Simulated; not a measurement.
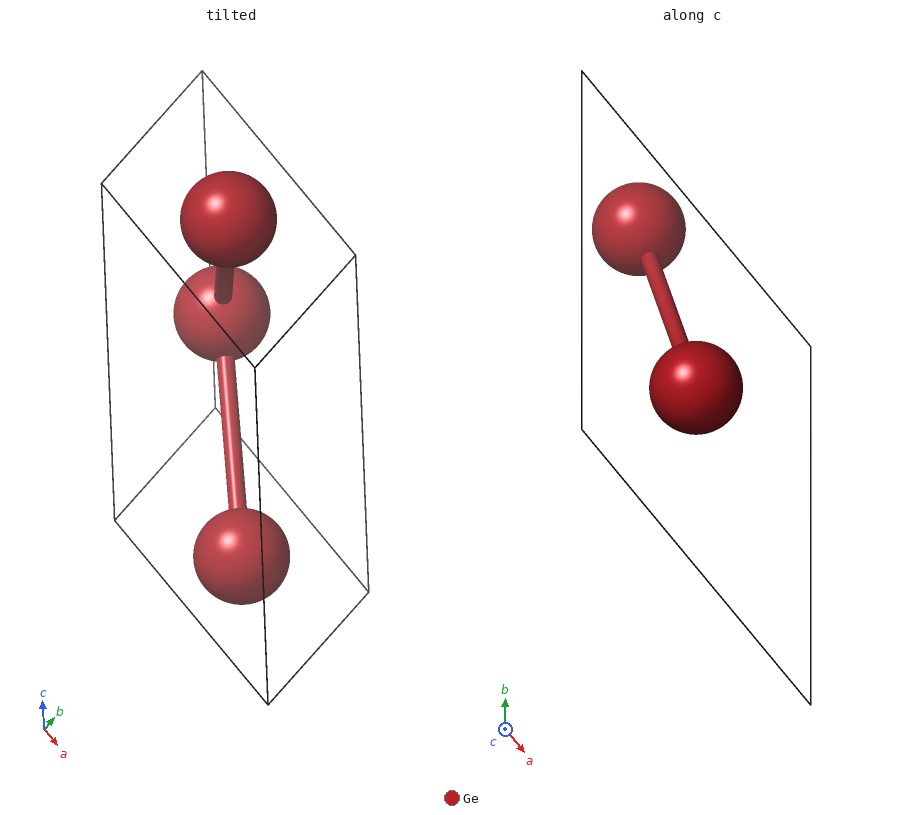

Ball-and-stick drawing of the structure, looking slightly off an axis and along the c axis. Atoms at the boundary of the simulation cell (the box) are drawn once for each face, edge or corner they touch.

The calculation's input:
```yaml
crystal:
  lattice:
    - [-2.7021647331, 2.7021647331, 1.4795407439]
    - [2.7021647331, -2.7021647331, 1.4795407439]
    - [2.7021647331, 2.7021647331, -1.4795407439]
  atoms:
    - { symbol: Ge, position: [0.25, 0.75, 0.5] }
    - { symbol: Ge, position: [0.5, 0.5, 0.0] }
basis:
  ecutwfc: 500
kpoints:
  mp_grid: { grid: [24, 24, 24] }
hamiltonian:
  xc: r2scan
scf:
  occupations: { method: gaussian, width: 0.15 }
output:
  forces: true
  stress: true
  eigenvalues: true
```
Run as:
```sh
dft run input.yaml --threads 2 --pin off --max-ram 5120MiB --backend cpu --events-out ev --progress --plain --runs-dir out
```

Calculation details: unnamed code, DFT r2SCAN, scalar-relativistic, plane waves, PAW; wavefunction cutoff 500 eV, k-point mesh 24×24×24, Gaussian smearing of 0.15 eV, no spin polarisation.

Is the electronic structure metallic or gapped?

No gap: in this calculation bands cross the Fermi level.

Under what pressure is the structure?

The computed pressure is -8.1 GPa (stretched: it would shrink).

It goes back to a structure listed in the Materials Project. The cell was then strained or its atoms displaced on purpose. It was run through an electronic-structure code as a DFT input.

At this level of theory the run's own cell isn't at rest (stretched, at -8 GPa), so its distances can differ from those at equilibrium, the more so the softer the solid.

Run time: the r2SCAN single point behind this (2 atoms in its input) took 18 s of wall time on 2 threads of Intel Xeon 6975P-C (Granite Rapids), with a peak memory of 1.2 GiB. The host was shared, so the time is rough. The program was a development build.
